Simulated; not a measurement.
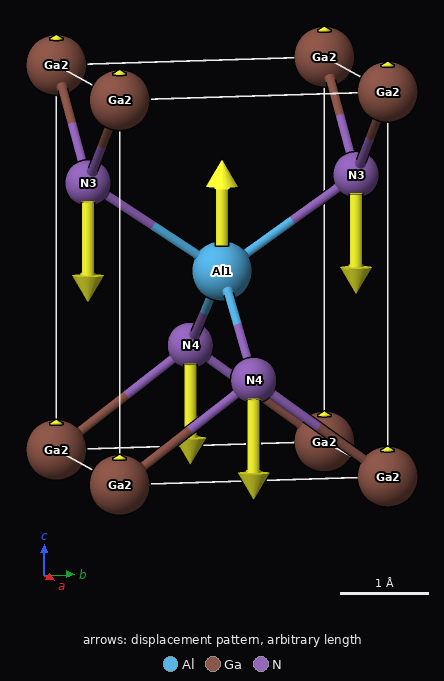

Lattice vibrations of solid AlGaN2, at the zone centre. The optical levels lie at 264 (×2), 446, 583 (×2), 628, 675 (×2), 709 cm⁻¹. One mode is drawn. Displacements are drawn as yellow arrows; their common scale and sign are arbitrary. Style: ball-and-stick. Shown: the cell of the calculation, slightly off an axis.

These are results of an electronic-structure code, DFT r2SCAN, scalar-relativistic, plane waves, PAW, not measurements. (plane-wave cutoff 500 eV; k-point mesh 8 × 8 × 6; occupations gaussian; smearing width 0.05 eV; no spin polarisation)

Frequencies are those without the non-analytic (LO–TO) term.

To which level does it belong?

The level at 628 cm⁻¹. This is the B₂ mode, optical level 4 of 6, counted from below, infrared- and Raman-active by symmetry. The N sublattice moves against the Al and Ga sublattices, along c; the kinetic energy is shared as N 58 %, Al 42 %.

Time and hardware: the r2SCAN phonon run behind this took 73 s of wall time on 2 threads of Intel Xeon Platinum 8259CL (Skylake/Cascade Lake), with a peak memory of 0.88 GiB. The host was shared with other jobs. The program was a development build.
